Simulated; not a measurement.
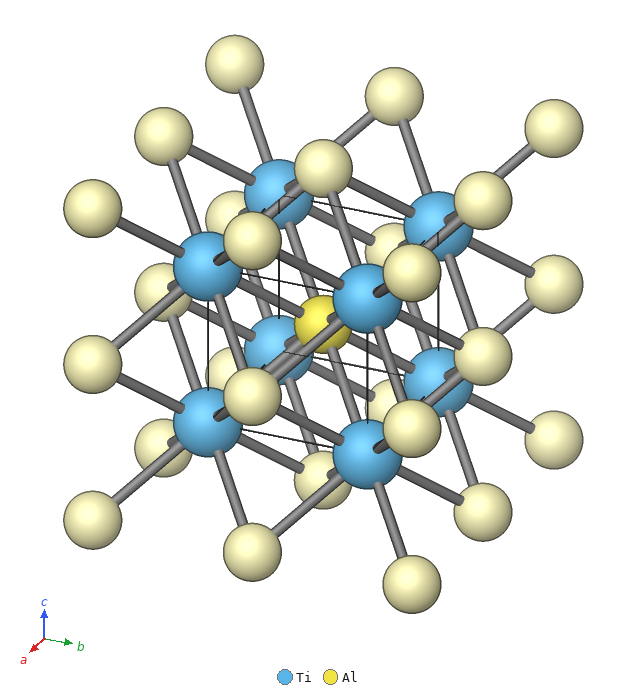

An orthographic ball-and-stick view of the structure, from a general direction. The edges of the conventional unit cell are marked. Every bond is drawn to its end, so some atoms lie outside the box, in fainter colours.

TiAl, space group Pm-3m (No. 221), a = 3.15 Å, b = 3.15 Å, c = 3.15 Å, α = 90.00°, β = 90.00°, γ = 90.00°.

Computational set-up: DFT PBEsol, scalar-relativistic, plane waves, PAW, a 420 eV plane-wave basis, Brillouin-zone sampling on a 14×14×14 mesh, Gaussian smearing of 0.1 eV, no spin polarisation.

### How large a gap does the method give, if there is one?

No gap: in this calculation bands cross the Fermi level.

### What pressure does the calculation give for this cell?

The computed pressure is 0.2 GPa (compressed: it would expand).

The structure comes from a structure listed in the Materials Project. The cell was then strained or its atoms displaced on purpose. A calculation with the program used it as input.

Run time: the PBEsol single point behind this (2 atoms in its input) took 6.7 s of wall time on one thread (processor not recorded). The command was `dft run input.yaml --threads 1 --pin off --max-ram 1331MiB --backend cpu --events-out ev --progress --plain --runs-dir out`. The program was a development build.
